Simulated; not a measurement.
**Geometry relaxation of MoS2 (part 1 of 3)**

MoS2 (P6₃/mmc, 6 atoms in the cell), computed with DFT PBE, scalar-relativistic, plane waves, PAW, no spin polarisation.

The structure derives from a Materials Project entry. The run did not end well. It belongs to a series of runs on one base structure; here: relaxed at -1 GPa.

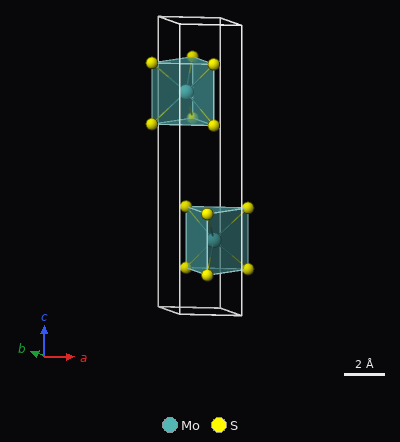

The structure as given in the input (polyhedral view of the cell of the calculation, seen slightly off an axis; polyhedra are completed across the faces of the cell). An atom can appear more than once, as a periodic image.

### Input
```yaml
crystal:
  lattice:
    - [3.1955429009, 0.0, 0.0]
    - [-1.5977714504, 2.767421331, 0.0]
    - [0.0, 0.0, 14.8566994082]
  atoms:
    - { symbol: Mo, position: [0.6666666667, 0.3333333333, 0.25] }
    - { symbol: Mo, position: [0.3333333333, 0.6666666667, 0.75] }
    - { symbol: S, position: [0.6666666667, 0.3333333333, 0.6444804121] }
    - { symbol: S, position: [0.3333333333, 0.6666666667, 0.3555195879] }
    - { symbol: S, position: [0.6666666667, 0.3333333333, 0.8555195879] }
    - { symbol: S, position: [0.3333333333, 0.6666666667, 0.1444804121] }
basis:
  ecutwfc: 420
kpoints:
  mp_grid: { grid: [12, 12, 2] }
hamiltonian:
  xc: pbe
scf:
  occupations: { method: gaussian, width: 0.02 }
output:
  forces: true
  stress: true
  eigenvalues: true
relax:
  adjacent_minimum: "off"
  f_tol: 0.008
  max_steps: 50
  cell: { stress_tol: 0.08, p_target: -1.0 }
```

Run as:
```bash
dft run input.yaml --threads 1 --pin off --max-ram 2560MiB --backend cpu --events-out ev --progress --plain --runs-dir out
```

### The program's output
```
Engine: dft, x86_64-unknown-linux-gnu
Pseudopotentials: kind: paw
Pseudopotential: Mo, paw, valence charge 14, recommended cutoff 420 eV (normal), Mo.paw
Pseudopotential: S, paw, valence charge 6, recommended cutoff 420 eV (normal), S.paw
Functional definition: PBE
  parameter kappa = 0.804
  parameter beta = 0.06672455060314922
  exchange = pbe_x(kappa = kappa, mu = beta*pi^2/3)
  correlation = pbe_c(beta = beta)
Crystal: 6 atoms, lattice volume = 131.384 Å³
Basis set: ecut = 420 eV, 2617 PW (Γ), exchange–correlation on 48×48×200 points (8 copies of the dense FFT grid, shifted against one another)
Bands: 32, of which v1, the nominal top of the filled ones, is band 26 counted from 1 (25 counted from 0)
Symmetry: 24 space group operations
Space group: P63/mmc (ITA 194), of the structure as read, at distance tolerance 5.1e-5 Å
k-points: 38 of 288
Non-local potential: Mo, projectors of the file, l = 0: 3, l = 1: 2, l = 2: 2, l = 3: 1
Non-local potential: S, projectors of the file, l = 0: 2, l = 1: 2, l = 2: 2
PAW form: soft (Blöchl's): semilocal exchange-correlation on the pseudo side does not see the compensation charge
PAW one-centre angular grid: Mo, 590 points (default); XC on 64 Gauss nodes
PAW one-centre angular grid: S, 110 points (default); XC on 64 Gauss nodes
Initial density: superposition of atomic densities (neutral atoms: chi_scale 0, normalization atom), corrected by the library's trained network
Initial wavefunctions: pseudopotential atomic-orbital guess
Functional: x = pbe(κ = 0.804, μ = 0.2195149727645171), c = pbe(β = 0.06672455060314922)
SCF iter   1: F=—  HF=-13525.622501 eV  |F-HF|=—  |Δ(HF+E_count)|=         —  Δρ=4.88e-3  dr2=1.12e-2  ethr=1.77e-3  ⟨swp⟩=8.1  Hψ=6049  notcnv=0
preconditioner: auto → Resta (q_TF=auto, 2.338 Å⁻¹)  ε∞=7.5  [insulator: Δε(μ)=1.416 eV  Ē_g=7.595 eV  σ=0.020 eV  W_gap=1.00  n_scr=28 (ndim 8)  ℏωp=19.4 eV  f_vac=0.186  D(μ)=0.00/eV (n_scr^D=0)  ε∞_Penn≈7.5]
SCF iter   2: F=—  HF=-13525.631441 eV  |F-HF|=—  |Δ(HF+E_count)|=   8.94e-3  Δρ=2.76e-3  dr2=2.88e-3  ethr=2.16e-5  ⟨swp⟩=2.8  Hψ=2484  notcnv=0  defer=63
SCF iter   3: F=—  HF=-13525.636404 eV  |F-HF|=—  |Δ(HF+E_count)|=   4.96e-3  Δρ=1.02e-3  dr2=1.76e-3  ethr=5.53e-6  ⟨swp⟩=2.1  Hψ=1910  notcnv=0  defer=63
SCF iter   4: F=—  HF=-13525.636714 eV  |F-HF|=—  |Δ(HF+E_count)|=   3.10e-4  Δρ=1.26e-4  dr2=3.35e-5  ethr=3.38e-6  ⟨swp⟩=2.0  Hψ=1560  notcnv=0  defer=63
SCF iter   5: F=—  HF=-13525.636679 eV  |F-HF|=—  |Δ(HF+E_count)|=   3.42e-5  Δρ=4.98e-5  dr2=1.13e-5  ethr=6.44e-8  ⟨swp⟩=2.0  Hψ=1837  notcnv=0  defer=63
SCF iter   6: F=—  HF=-13525.636679 eV  |F-HF|=—  |Δ(HF+E_count)|=   6.15e-8  Δρ=1.86e-5  dr2=1.48e-6  ethr=2.16e-8  ⟨swp⟩=2.0  Hψ=1471  notcnv=0  defer=63
SCF iter   7: F=-13525.636680 eV  HF=-13525.636680 eV  |F-HF|=4.99e-8  |Δ(HF+E_count)|=   5.75e-7  Δρ=4.90e-6  dr2=4.22e-8  ethr=1.92e-10  ⟨swp⟩=7.9  Hψ=5717  notcnv=0
SCF 1 converged in 7 iterations: F = -13525.636680 eV  dr2 = 4.22e-8
  greatest PAW one-centre occupation: 0.998 electrons in one spin orbital (limit 2), on the Mo atom at site 1 (counted from 0), in its partial waves of l = 0
relax step   1: F+E_penalty+E_count = -13525.63668012 eV  Δ(F+E_penalty+E_count) = +0.000e0 eV  max|allowed force component| = 1.553e-1 eV/Å  Δτ_max = 0.0000 Å  P = -1.142 GPa  Ω = 131.384 Å³  (7 SCF iters, dr2 threshold 1.00e-7 eV, accepted)
Crystal: 6 atoms, lattice volume = 136.866 Å³
Basis set: ecut = 420 eV, 2739 PW (Γ), exchange–correlation on 48×48×200 points (8 copies of the dense FFT grid, shifted against one another)
Initial density: handed on by an earlier stage of this run
Initial wavefunctions: those handed on with the density
iter 1 solved again at ethr=6.83e-5 eV; its pass at ethr=3.10e-3 eV (dr2=3.55e-2 eV) is discarded
SCF iter   1: F=—  HF=-13525.630651 eV  |F-HF|=—  |Δ(HF+E_count)|=         —  Δρ=5.20e-3  dr2=3.55e-2  ethr=6.83e-5  ⟨swp⟩=2.0  Hψ=7246  notcnv=0
preconditioner: auto → Resta (q_TF=auto, 2.322 Å⁻¹)  ε∞=7.3  [insulator: Δε(μ)=1.242 eV  Ē_g=7.597 eV  σ=0.020 eV  W_gap=1.00  n_scr=28 (ndim 8)  ℏωp=19.0 eV  f_vac=0.217  D(μ)=0.00/eV (n_scr^D=0)  ε∞_Penn≈7.3]
SCF iter   2: F=—  HF=-13525.624391 eV  |F-HF|=—  |Δ(HF+E_count)|=   6.26e-3  Δρ=2.54e-3  dr2=1.26e-2  ethr=6.82e-5  ⟨swp⟩=2.1  Hψ=1791  notcnv=0
SCF iter   3: F=—  HF=-13525.622764 eV  |F-HF|=—  |Δ(HF+E_count)|=   1.63e-3  Δρ=1.40e-3  dr2=3.80e-3  ethr=2.43e-5  ⟨swp⟩=2.0  Hψ=1745  notcnv=0
SCF iter   4: F=—  HF=-13525.622086 eV  |F-HF|=—  |Δ(HF+E_count)|=   6.79e-4  Δρ=3.03e-4  dr2=5.53e-4  ethr=7.31e-6  ⟨swp⟩=2.1  Hψ=1746  notcnv=0
SCF iter   5: F=—  HF=-13525.622004 eV  |F-HF|=—  |Δ(HF+E_count)|=   8.18e-5  Δρ=1.07e-4  dr2=4.59e-5  ethr=1.06e-6  ⟨swp⟩=2.0  Hψ=1619  notcnv=0
SCF iter   6: F=—  HF=-13525.622016 eV  |F-HF|=—  |Δ(HF+E_count)|=   1.18e-5  Δρ=2.64e-5  dr2=1.42e-6  ethr=8.82e-8  ⟨swp⟩=2.0  Hψ=1761  notcnv=0
SCF iter   7: F=-13525.622018 eV  HF=-13525.622018 eV  |F-HF|=1.18e-7  |Δ(HF+E_count)|=   2.66e-6  Δρ=8.11e-6  dr2=1.66e-7  ethr=1.15e-9  ⟨swp⟩=7.1  Hψ=5595  notcnv=0
the search or the solves at the SCF's close seem to have found levels that the self-consistency loop had missed (the run counts 1). By its estimate they hold under 1e-12 electrons; where the run keeps them, the occupations were computed again with them
SCF 2 converged in 7 iterations: F = -13525.622018 eV  dr2 = 1.66e-7
relax step   2: F+E_penalty+E_count = -13525.62201832 eV  Δ(F+E_penalty+E_count) = +1.466e-2 eV  max|allowed force component| = 1.788e-1 eV/Å  Δτ_max = 0.0687 Å  P = -0.558 GPa  Ω = 136.866 Å³  energy of the carried Pulay correction = -4.817e-4 eV  (7 SCF iters, dr2 threshold 6.00e-7 eV, accepted)
[... from here on the SCF iterations and repeated set-up lines of each step are left out, up to the last step ...]
SCF 3 converged in 7 iterations: F = -13525.616493 eV  dr2 = 4.07e-7
relax step   3: F+E_penalty+E_count = -13525.61649333 eV  Δ(F+E_penalty+E_count) = +5.525e-3 eV  max|allowed force component| = 3.097e-1 eV/Å  Δτ_max = 0.0668 Å  P = +0.120 GPa  Ω = 142.370 Å³  energy of the carried Pulay correction = -9.458e-4 eV  (7 SCF iters, dr2 threshold 6.00e-7 eV, accepted)
SCF 4 converged in 7 iterations: F = -13525.625842 eV  dr2 = 4.01e-7
relax step   4: F+E_penalty+E_count = -13525.62584216 eV  Δ(F+E_penalty+E_count) = -9.349e-3 eV  max|allowed force component| = 1.242e-1 eV/Å  Δτ_max = 0.0502 Å  P = -0.291 GPa  Ω = 147.982 Å³  energy of the carried Pulay correction = -1.400e-3 eV  (7 SCF iters, dr2 threshold 6.00e-7 eV, accepted)
SCF 5 converged in 8 iterations: F = -13525.613859 eV  dr2 = 2.83e-8
relax step   5: F+E_penalty+E_count = -13525.61385913 eV  Δ(F+E_penalty+E_count) = +1.198e-2 eV  max|allowed force component| = 8.853e-2 eV/Å  Δτ_max = 0.0574 Å  P = -0.543 GPa  Ω = 154.629 Å³  energy of the carried Pulay correction = -1.916e-3 eV  (8 SCF iters, dr2 threshold 6.00e-7 eV, accepted)
SCF 6 converged in 9 iterations: F = -13525.583960 eV  dr2 = 9.26e-11
relax step   6: F+E_penalty+E_count = -13525.58396042 eV  Δ(F+E_penalty+E_count) = +2.990e-2 eV  max|allowed force component| = 4.815e-2 eV/Å  Δτ_max = 0.0522 Å  P = -0.903 GPa  Ω = 161.197 Å³  energy of the carried Pulay correction = -2.403e-3 eV  (9 SCF iters, dr2 threshold 6.00e-7 eV, accepted)
SCF 7 converged in 7 iterations: F = -13525.590882 eV  dr2 = 6.37e-9
relax step   7: F+E_penalty+E_count = -13525.59088157 eV  Δ(F+E_penalty+E_count) = -6.921e-3 eV  max|allowed force component| = 1.491e-1 eV/Å  Δτ_max = 0.0191 Å  P = -1.457 GPa  Ω = 159.765 Å³  energy of the carried Pulay correction = -2.298e-3 eV  (7 SCF iters, dr2 threshold 1.45e-7 eV, rejected (line search))
SCF 8 converged in 9 iterations: F = -13525.588896 eV  dr2 = 3.78e-12
relax step   8: F+E_penalty+E_count = -13525.58889625 eV  Δ(F+E_penalty+E_count) = -4.936e-3 eV  max|allowed force component| = 3.000e-4 eV/Å  Δτ_max = 0.0072 Å  P = -1.001 GPa  Ω = 160.486 Å³  energy of the carried Pulay correction = -2.351e-3 eV  (9 SCF iters, accepted)
SCF 9 converged in 8 iterations: F = -13525.629474 eV  dr2 = 2.53e-11
relax step   9: F+E_penalty+E_count = -13525.62947367 eV  Δ(F+E_penalty+E_count) = -4.058e-2 eV  max|allowed force component| = 5.159e-3 eV/Å  Δτ_max = 0.0000 Å  P = -0.635 GPa  Ω = 160.486 Å³  stress off target by 9.42e-1 GPa  SCF on the basis re-selected at this cell (its energy is not comparable with the rows above)  (8 SCF iters)
SCF 10 converged in 7 iterations: F = -13525.628516 eV  dr2 = 2.89e-8
relax step  10: F+E_penalty+E_count = -13525.62851631 eV  Δ(F+E_penalty+E_count) = +9.574e-4 eV  max|allowed force component| = 9.327e-3 eV/Å  Δτ_max = 0.0250 Å  P = -0.647 GPa  Ω = 163.738 Å³  energy of the carried Pulay correction = -2.695e-4 eV  (7 SCF iters, dr2 threshold 6.00e-7 eV, accepted)
SCF 11 converged in 7 iterations: F = -13525.626920 eV  dr2 = 6.21e-8
relax step  11: F+E_penalty+E_count = -13525.62691995 eV  Δ(F+E_penalty+E_count) = +1.596e-3 eV  max|allowed force component| = 3.317e-2 eV/Å  Δτ_max = 0.0377 Å  P = -0.513 GPa  Ω = 168.616 Å³  energy of the carried Pulay correction = -7.591e-4 eV  (7 SCF iters, dr2 threshold 6.00e-7 eV, accepted)
SCF 12 converged in 9 iterations: F = -13525.623949 eV  dr2 = 7.56e-11
relax step  12: F+E_penalty+E_count = -13525.62394928 eV  Δ(F+E_penalty+E_count) = +2.971e-3 eV  max|allowed force component| = 4.441e-2 eV/Å  Δτ_max = 0.0456 Å  P = -0.521 GPa  Ω = 175.241 Å³  energy of the carried Pulay correction = -1.620e-3 eV  (9 SCF iters, dr2 threshold 6.00e-7 eV, accepted)
SCF 13 converged in 9 iterations: F = -13525.620013 eV  dr2 = 5.81e-11
relax step  13: F+E_penalty+E_count = -13525.62001265 eV  Δ(F+E_penalty+E_count) = +3.937e-3 eV  max|allowed force component| = 4.708e-2 eV/Å  Δτ_max = 0.0417 Å  P = -0.534 GPa  Ω = 181.706 Å³  energy of the carried Pulay correction = -2.681e-3 eV  (9 SCF iters, dr2 threshold 6.00e-7 eV, accepted)
SCF 14 converged in 9 iterations: F = -13525.609475 eV  dr2 = 5.02e-11
relax step  14: F+E_penalty+E_count = -13525.60947460 eV  Δ(F+E_penalty+E_count) = +1.054e-2 eV  max|allowed force component| = 3.888e-2 eV/Å  Δτ_max = 0.0387 Å  P = -0.678 GPa  Ω = 188.358 Å³  energy of the carried Pulay correction = -3.751e-3 eV  (9 SCF iters, dr2 threshold 6.00e-7 eV, accepted)
SCF 15 converged in 7 iterations: F = -13525.587759 eV  dr2 = 6.48e-8
relax step  15: F+E_penalty+E_count = -13525.58775887 eV  Δ(F+E_penalty+E_count) = +2.172e-2 eV  max|allowed force component| = 3.636e-2 eV/Å  Δτ_max = 0.0368 Å  P = -0.830 GPa  Ω = 194.999 Å³  energy of the carried Pulay correction = -4.762e-3 eV  (7 SCF iters, dr2 threshold 6.00e-7 eV, accepted)
SCF 16 converged in 6 iterations: F = -13525.549741 eV  dr2 = 3.37e-7
relax step  16: F+E_penalty+E_count = -13525.54974068 eV  Δ(F+E_penalty+E_count) = +3.802e-2 eV  max|allowed force component| = 3.323e-1 eV/Å  Δτ_max = 0.0098 Å  P = -2.001 GPa  Ω = 199.432 Å³  energy of the carried Pulay correction = -5.407e-3 eV  (6 SCF iters, dr2 threshold 5.50e-7 eV, rejected (line search))
SCF 17 converged in 9 iterations: F = -13525.577559 eV  dr2 = 1.69e-11
relax step  17: F+E_penalty+E_count = -13525.57755858 eV  Δ(F+E_penalty+E_count) = +1.020e-2 eV  max|allowed force component| = 2.186e-2 eV/Å  Δτ_max = 0.0107 Å  P = -0.906 GPa  Ω = 197.023 Å³  energy of the carried Pulay correction = -5.060e-3 eV  (9 SCF iters, accepted)
SCF 18 converged in 6 iterations: F = -13525.570354 eV  dr2 = 6.91e-8
relax step  18: F+E_penalty+E_count = -13525.57035422 eV  Δ(F+E_penalty+E_count) = +7.204e-3 eV  max|allowed force component| = 1.034e-3 eV/Å  Δτ_max = 0.0054 Å  P = -1.014 GPa  Ω = 198.213 Å³  energy of the carried Pulay correction = -5.232e-3 eV  (6 SCF iters, dr2 threshold 1.13e-7 eV, accepted)
SCF 19 converged in 8 iterations: F = -13525.624539 eV  dr2 = 8.31e-12
relax step  19: F+E_penalty+E_count = -13525.62453896 eV  Δ(F+E_penalty+E_count) = -5.418e-2 eV  max|allowed force component| = 8.258e-3 eV/Å  Δτ_max = 0.0000 Å  P = -0.648 GPa  Ω = 198.213 Å³  stress off target by 9.57e-1 GPa  SCF on the basis re-selected at this cell (its energy is not comparable with the rows above)  (8 SCF iters)
SCF 20 converged in 7 iterations: F = -13525.622535 eV  dr2 = 3.38e-8
relax step  20: F+E_penalty+E_count = -13525.62253539 eV  Δ(F+E_penalty+E_count) = +2.004e-3 eV  max|allowed force component| = 2.887e-2 eV/Å  Δτ_max = 0.0264 Å  P = -0.589 GPa  Ω = 203.307 Å³  energy of the carried Pulay correction = -3.476e-4 eV  (7 SCF iters, dr2 threshold 6.00e-7 eV, accepted)
SCF 21 converged in 7 iterations: F = -13525.623896 eV  dr2 = 2.38e-8
relax step  21: F+E_penalty+E_count = -13525.62389582 eV  Δ(F+E_penalty+E_count) = -1.360e-3 eV  max|allowed force component| = 1.610e-2 eV/Å  Δτ_max = 0.0302 Å  P = -0.535 GPa  Ω = 209.438 Å³  energy of the carried Pulay correction = -8.683e-4 eV  (7 SCF iters, dr2 threshold 6.00e-7 eV, accepted)
SCF 22 converged in 7 iterations: F = -13525.616947 eV  dr2 = 1.66e-8
relax step  22: F+E_penalty+E_count = -13525.61694653 eV  Δ(F+E_penalty+E_count) = +6.949e-3 eV  max|allowed force component| = 5.764e-2 eV/Å  Δτ_max = 0.0320 Å  P = -0.595 GPa  Ω = 216.779 Å³  energy of the carried Pulay correction = -1.659e-3 eV  (7 SCF iters, dr2 threshold 6.00e-7 eV, accepted)
SCF 23 converged in 6 iterations: F = -13525.618490 eV  dr2 = 1.98e-7
relax step  23: F+E_penalty+E_count = -13525.61849031 eV  Δ(F+E_penalty+E_count) = -1.544e-3 eV  max|allowed force component| = 1.823e-1 eV/Å  Δτ_max = 0.0179 Å  P = -0.954 GPa  Ω = 221.962 Å³  energy of the carried Pulay correction = -2.350e-3 eV  (6 SCF iters, dr2 threshold 6.00e-7 eV, accepted)
SCF 24 converged in 7 iterations: F = -13525.602871 eV  dr2 = 3.89e-8
relax step  24: F+E_penalty+E_count = -13525.60287128 eV  Δ(F+E_penalty+E_count) = +1.562e-2 eV  max|allowed force component| = 2.743e-1 eV/Å  Δτ_max = 0.0416 Å  P = -0.063 GPa  Ω = 229.419 Å³  energy of the carried Pulay correction = -3.335e-3 eV  (7 SCF iters, dr2 threshold 6.00e-7 eV, accepted)
SCF 25 converged in 6 iterations: F = -13525.592325 eV  dr2 = 2.29e-7
relax step  25: F+E_penalty+E_count = -13525.59232509 eV  Δ(F+E_penalty+E_count) = +1.055e-2 eV  max|allowed force component| = 1.672e-2 eV/Å  Δτ_max = 0.0182 Å  P = -0.903 GPa  Ω = 236.960 Å³  energy of the carried Pulay correction = -4.280e-3 eV  (6 SCF iters, dr2 threshold 6.00e-7 eV, accepted)
SCF 26 converged in 7 iterations: F = -13525.572234 eV  dr2 = 5.66e-8
```

The run behind this (6 atoms in its input) lasted 6.9 min of wall time on one thread of Intel Xeon 6975P-C (Granite Rapids), with a peak memory of 0.76 GiB. The host was shared, so the time is rough. The program was a development build.
